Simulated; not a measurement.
Here is a crystal structure:

```
CELL_PARAMETERS angstrom
3.19007 0.00000 0.00000
0.00000 3.19007 0.00000
0.00000 0.00000 7.82138
ATOMIC_POSITIONS crystal
Si 0.50000 0.50000 0.16494
Si 0.00000 0.00000 0.33506
Mo 0.00000 0.00000 0.00000
Si 0.00000 0.00000 0.66494
Si 0.50000 0.50000 0.83506
Mo 0.50000 0.50000 0.50000
```

Q: Say what kind of structure these coordinates give.

A: The solid is Si2Mo. The structure has I4/mmm (No. 139) symmetry and a body-centred tetragonal lattice. One cell contains 4 Si, 2 Mo, 6 atoms in all. Mo is linked to ten Si at 2.60 to 2.62 Å. Some metal-metal contacts may not be counted. The bonds build a three-dimensional framework.

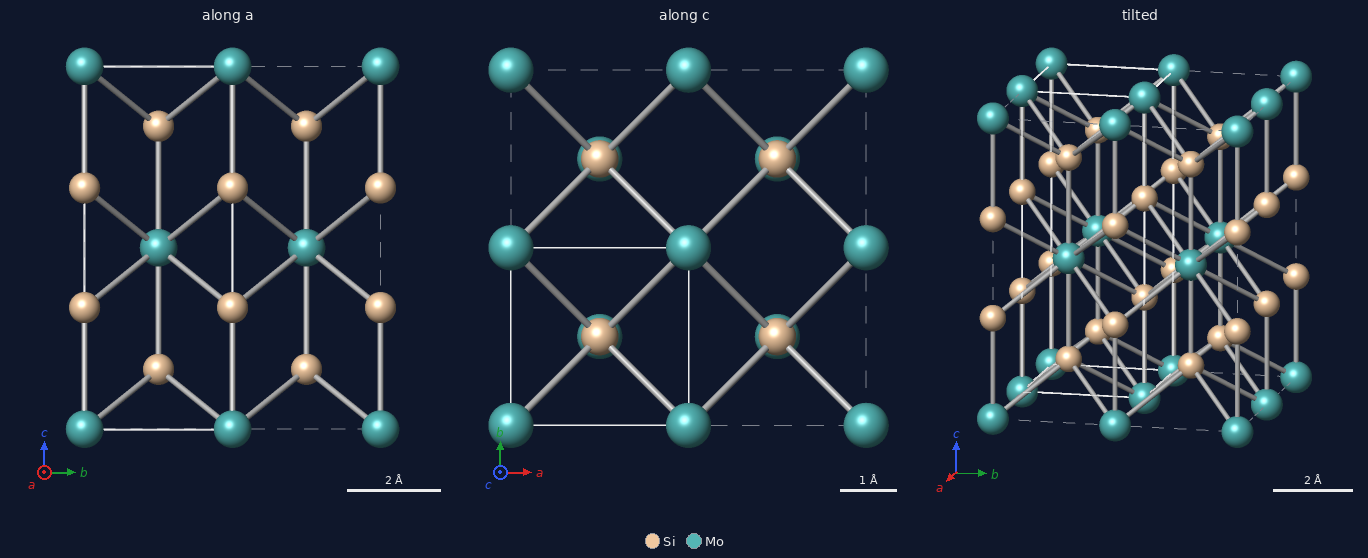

This ball-and-stick model is shown along the a axis, along the c axis and slightly off an axis. 2×2×1 cells are drawn; the solid outline is the conventional unit cell. Colours: silicon light orange, molybdenum teal.

The cell started as a structure based on an entry of the Crystallography Open Database. Earlier steps of the study may have refined or changed the cell and positions. It was the input of a calculation with the program.

Run time: the PBEsol single point behind this (3 atoms in its input) took 3 s of wall time on 2 threads (processor not recorded). The program was a development build.
